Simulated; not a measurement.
**NaB16N16 (slab): density, localisation and related maps**

```
CELL_PARAMETERS angstrom
5.01288 0.00000 0.00000
-2.50644 4.34128 0.00000
0.00000 0.00000 28.92527
ATOMIC_POSITIONS crystal
B 0.33333 0.16667 0.29386
B 0.33333 0.66667 0.29386
B 0.83333 0.16667 0.29386
B 0.83333 0.66667 0.29386
N 0.16667 0.33333 0.29386
N 0.16667 0.83333 0.29386
N 0.66667 0.33333 0.29386
N 0.66667 0.83333 0.29386
B 0.16667 0.33333 0.40824
B 0.16667 0.83333 0.40824
B 0.66667 0.33333 0.40824
B 0.66667 0.83333 0.40824
N 0.33333 0.16667 0.40824
N 0.33333 0.66667 0.40824
N 0.83333 0.16667 0.40824
N 0.83333 0.66667 0.40824
B 0.33334 0.16666 0.52265
B 0.33334 0.66667 0.52265
B 0.83333 0.16666 0.52265
B 0.83333 0.66667 0.52265
N 0.16667 0.33333 0.52266
N 0.16667 0.83333 0.52265
N 0.66667 0.33333 0.52265
N 0.66667 0.83333 0.52265
B 0.16667 0.33333 0.63749
B 0.16656 0.83328 0.63793
B 0.66672 0.33344 0.63793
B 0.66672 0.83328 0.63793
N 0.33332 0.16668 0.63782
N 0.33332 0.66664 0.63782
N 0.83336 0.16668 0.63782
N 0.83333 0.66667 0.63786
Na 0.16667 0.33333 0.76308
```

The program warned that a starting moment wasn't kept; spin-polarised, but the moments vanished.

Theory: DFT PBE+D3(BJ), scalar-relativistic, plane waves, PAW.

In a PAW calculation such maps are meaningful between the atoms, not at the nuclei.

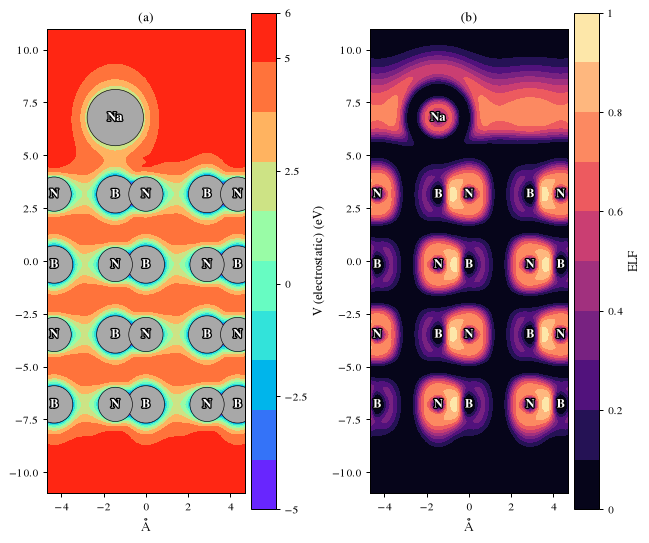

Figure 1. (a) electrostatic potential energy of an electron; (b) ELF on the (110) plane of the calculation cell, a cut from vacuum to vacuum. Grey discs cover the atomic cores in the potential map.

Question: What does the map show?

Answer:
- The section cuts through B, N and Na sites.
- B–N (1.45 Å): the ELF peaks at about 0.95 between the atoms.
- Na–B (3.63 Å): the ELF is about 0.05 at the midpoint; no localised pair shows between them.
- The features right at Na lie inside the PAW spheres, where the map follows smoothed inner orbitals and isn't to be read closely.
- Outside the cores the potential energy rises away from the atoms and is highest in the vacuum; its zero is arbitrary.

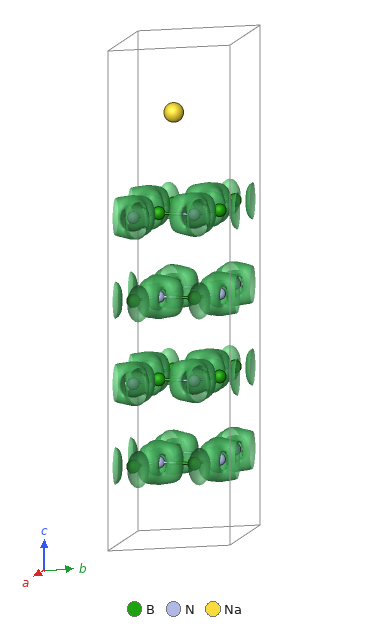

Figure 2. Isosurface of the electron localisation function at 0.75 (green), seen slightly off an axis. Only the valence region is drawn (cores and ρ < 0.01 e/Å³ removed). Sticks mark near contacts.

Question: Describe the localisation domains.

Answer: The surface consists of 16 regions on N in which the atom's valence shell and bonds are merged, counted in one cell of 33 atoms. Counts are for one cell; the picture repeats the cell along the surface.

Question: Does the calculation make it a metal, or give it a gap?

Answer: It has no gap at the Fermi level at this level of theory.

Time and hardware: the PBE+D3(BJ) relaxation behind this (33 atoms in its input) took 4.3 min of wall time on 4 threads of Intel Xeon 6975P-C (Granite Rapids), with a peak memory of 2 GiB. Launch command: `dft run input.yaml --threads 4 --pin off --max-ram 10240MiB --backend cpu --events-out ev --progress --plain --runs-dir out`. The host was shared, so the time is rough. The program was a development build.
